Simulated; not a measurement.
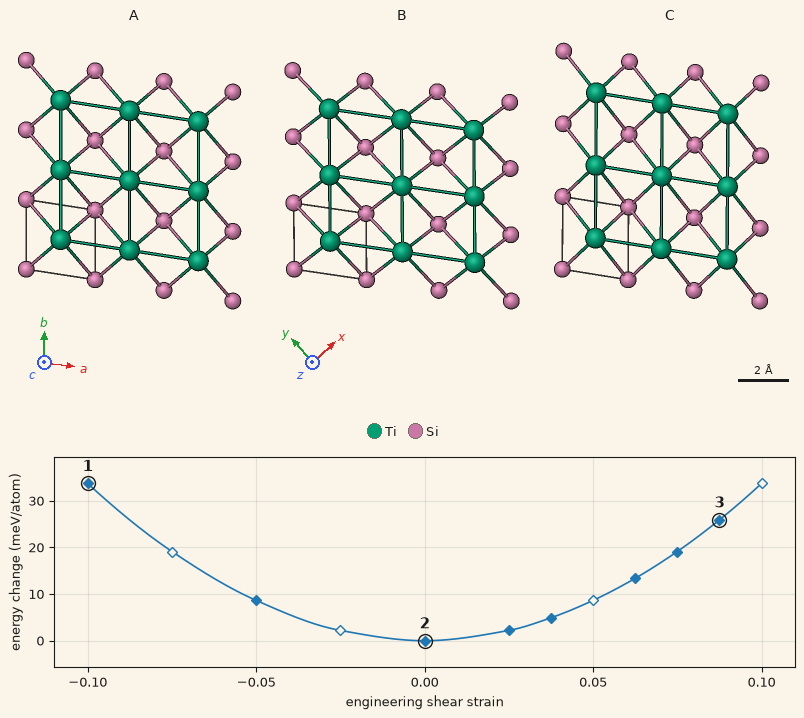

A scan of crystalline TiSi (Cmmm): the cell is strained in shear in the xy plane, with the atoms kept at their fractional coordinates. x, y and z are the Cartesian axes of the input. The frames are shuffled; the numbered points of the plot belong to them. Hollow markers are points alike by symmetry, not computed again. A ball-and-stick model of the cell of the calculation, repeated 3 × 3 × 2 with one cell outlined, seen along the c axis.

Theory: DFT PBEsol, scalar-relativistic, plane waves, PAW. Settings: plane-wave cutoff 420 eV; k-point mesh 18 × 18 × 12; occupations gaussian; smearing width 0.15 eV; no spin polarisation. Energies (free energies at the smearing named) are counted from the cell as listed in its source, which wasn't relaxed.

**Match the frames to the points.**

Point 1 is frame B (the strain −0.10, 33.7 meV/atom); 2 is frame A (the strain 0.00, 0.0 meV/atom); 3 is frame C (the strain 0.0875, 25.9 meV/atom). The lowest computed point lies at the strain 0.00 (0.0 meV/atom). The unrelaxed reference is under a pressure of −4.3 GPa. The distortion takes the space group from Cmmm to P2/m. At the strain −0.10 the cell of the drawing goes a 2.790 → 2.928 Å, b 2.790 → 2.652 Å.

Cost: 8 of the runs behind this (PBEsol single point; inputs of 2 atoms) needed 7.9 to 63 s of wall time each (median 54 s), on one thread of Intel Xeon 6975P-C (Granite Rapids) or Intel Xeon at 2.5 GHz (Skylake/Cascade Lake). The hosts were shared with other jobs. The program was a development build.
